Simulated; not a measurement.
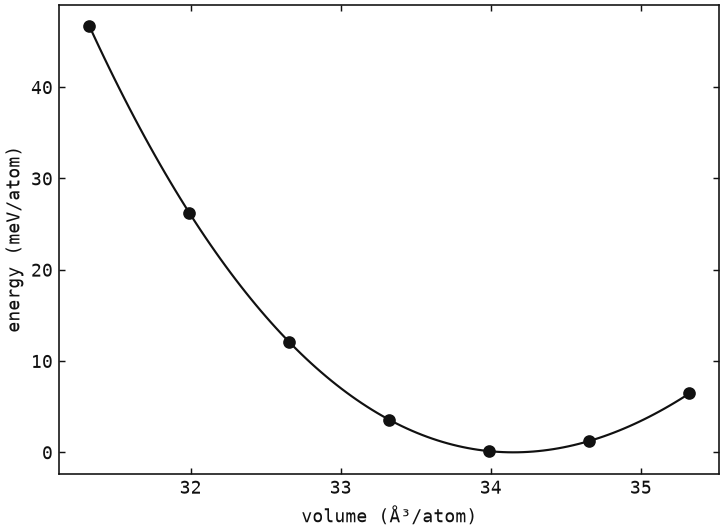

The figure shows the energy against volume for LaTe, space group Fm-3m (No. 225).

The given structure:
```
La Te
1.0
     0.00000    3.21800    3.21800
     3.21800    0.00000    3.21800
     3.21800    3.21800    0.00000
La Te
1 1
Direct
  0.00000 0.00000 0.00000
  0.50000 0.50000 0.50000
```

Computed with an electronic-structure code: plane-wave DFT, no spin polarisation; energies at scaled volumes of the given cell, shape and fractions fixed, counted from the fit's minimum, third-order Birch-Murnaghan fit. Level: PBE.

- k mesh: 7×7×7
- occupations: Fermi–Dirac
- smearing width: 0.05 eV
- potentials: built-in PAW
- wave cutoff: 420 eV
- density cutoff: 1680 eV

This calculation gives: equilibrium volume 34.15 Å³/atom and bulk modulus 54.6 GPa.

Now La is replaced by Sn on all its sites, which gives SnTe in the same structure. The second calculation uses k mesh 7×7×7. How do these quantities change?

The equilibrium volume falls from 34.15 to 32.87 Å³/atom (−3.7 %) and the bulk modulus falls from 54.6 to 40.2 GPa (−26 %).

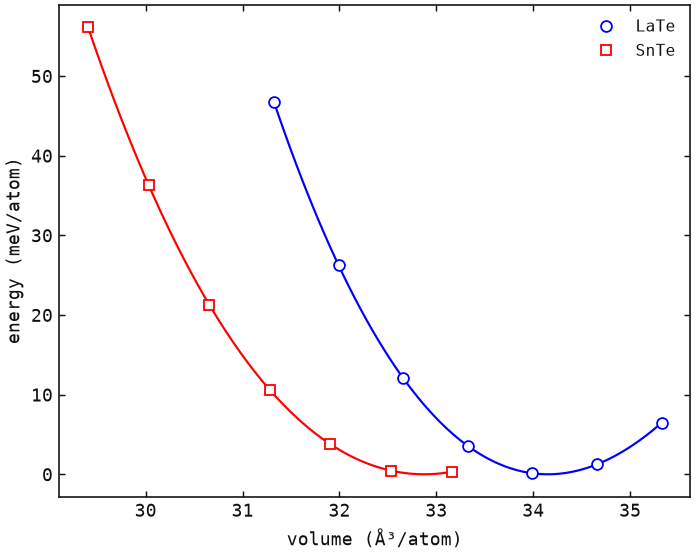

The two results together.

V0 and the bulk modulus come from third-order Birch–Murnaghan fits.

Timing: of two timed runs behind this (PBE equation of state; inputs of 2 atoms), the shorter took 11 s of wall time and the longer 12 s, on one thread of Intel Xeon at 2.3 GHz. The hosts were shared, and the program was a development build.
